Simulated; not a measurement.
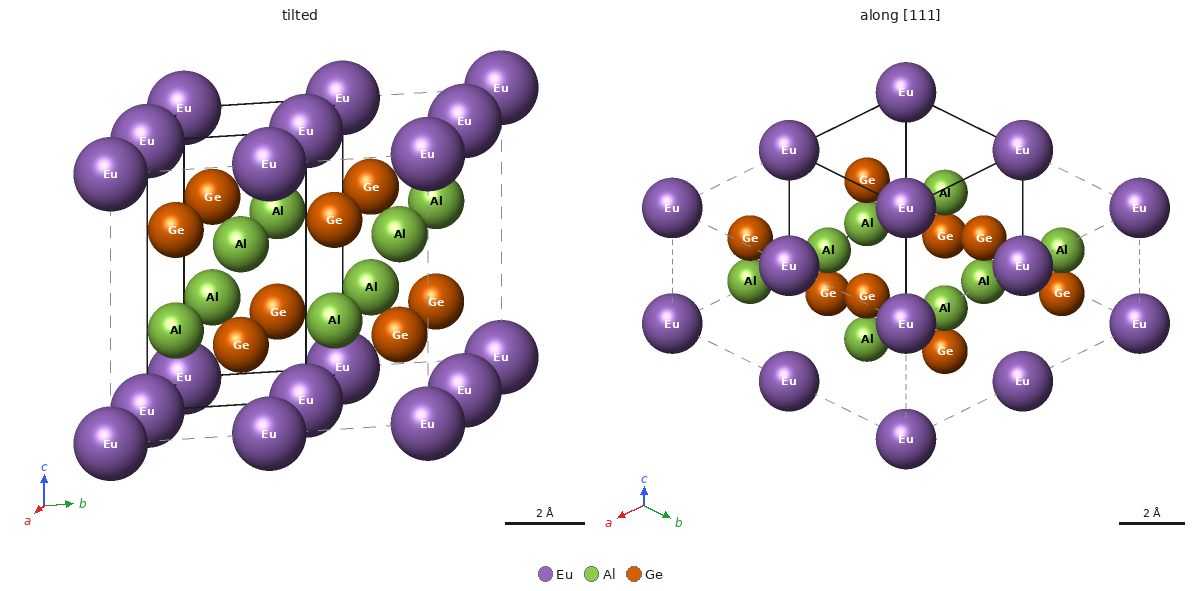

The image is a spheres-only drawing of a crystal, viewed slightly off an axis and along [111]. The structure is repeated 2×2×1 times; solid lines mark one conventional unit cell.

The structure is one of EuAl₂Ge₂. Symmetry: P-3m1 (No. 164), primitive hexagonal lattice. This arrangement goes by the name CaAl₂Si₂ type. Content of the cell: 1 Eu, 2 Al, 2 Ge (Z = 1). Eu bonds to six Ge in an octahedral arrangement at about 3.0 Å. Around each Al lie four Ge in a tetrahedral arrangement at about 2.5 to 2.6 Å. Each Ge atom is coordinated by four Al and three Eu (about 2.5 to 2.6 Å to Al, 3.0 Å to Eu).

Provenance: a structure based on an entry of the Crystallography Open Database. It was relaxed at fixed volume with the program, DFT PBE, spin-orbit coupling, plane waves, PAW.

The PBE fixed-volume relaxation with spin-orbit coupling behind this (5 atoms in its input) took 1.8 min (wall time) on 4 threads of Arm Neoverse V2, with a peak memory of 1.3 GiB. The host was shared, and the program was a development build.
